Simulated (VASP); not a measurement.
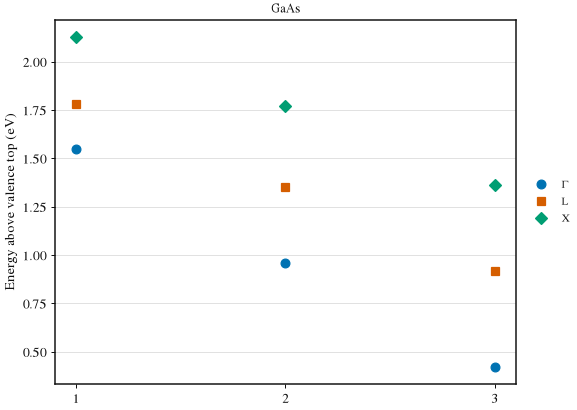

Lowest conduction level at each named k point, counted from the valence-band top at Γ, by several methods on one cell of zincblende GaAs, space group F-43m (No. 216), 2 atoms in the primitive cell; cubic a = 5.663 Å. All runs are without spin-orbit coupling and carry no moments.

**Which column is which method? They are PBEsol, TB-mBJ and r2SCAN.**

1 is TB-mBJ; 2 is r2SCAN; 3 is PBEsol.

| method | program | Γ (eV) | L (eV) | X (eV) |
| --- | --- | --- | --- | --- |
| PBEsol | VASP | 0.42 | 0.92 | 1.36 |
| r2SCAN | VASP | 0.96 | 1.35 | 1.77 |
| TB-mBJ | VASP | 1.55 | 1.78 | 2.13 |

**Does TB-mBJ shift these levels rigidly from PBEsol?**

The shifts are +1.13 eV at Γ, +0.86 eV at L and +0.77 eV at X: a spread of 0.36 eV on a mean of 0.92 eV, so one shift doesn't describe them.

Settings. PBEsol: VASP PAW PBE potentials, release 64 (Ga_d, As), 10×10×10 k mesh, 520 eV cutoff, Gaussian smearing of 0.02 eV (VASP 6.6.1). r2SCAN: VASP PAW PBE potentials, release 64 (Ga_d, As), 10×10×10 k mesh, 520 eV cutoff, Gaussian smearing of 0.02 eV (VASP). TB-mBJ: VASP PAW PBE potentials, release 64 (Ga_d, As), 10×10×10 k mesh, 520 eV cutoff, Gaussian smearing of 0.02 eV (VASP 6.6.1).

The PAW data sets were made with another functional. Spin-orbit coupling is left out, which matters for As. The cell was derived from a database entry in an earlier step, so it needn't be the measured one. LDA, GGA and most meta-GGA functionals understate gaps. TB-mBJ: this is a model potential built to give gaps, with no total energy.

Wall-clock times with 2 atoms in the input: PBEsol band structure, 47 s; TB-mBJ band structure, 2.4 min; r2SCAN band structure, 3.3 min. They ran on one MPI rank of Intel Xeon 6975P-C (Granite Rapids). Launch command: `mpirun -np 1 vasp_std > vasp.out`. Each time covers all that its run computed. The hosts were shared with other jobs.
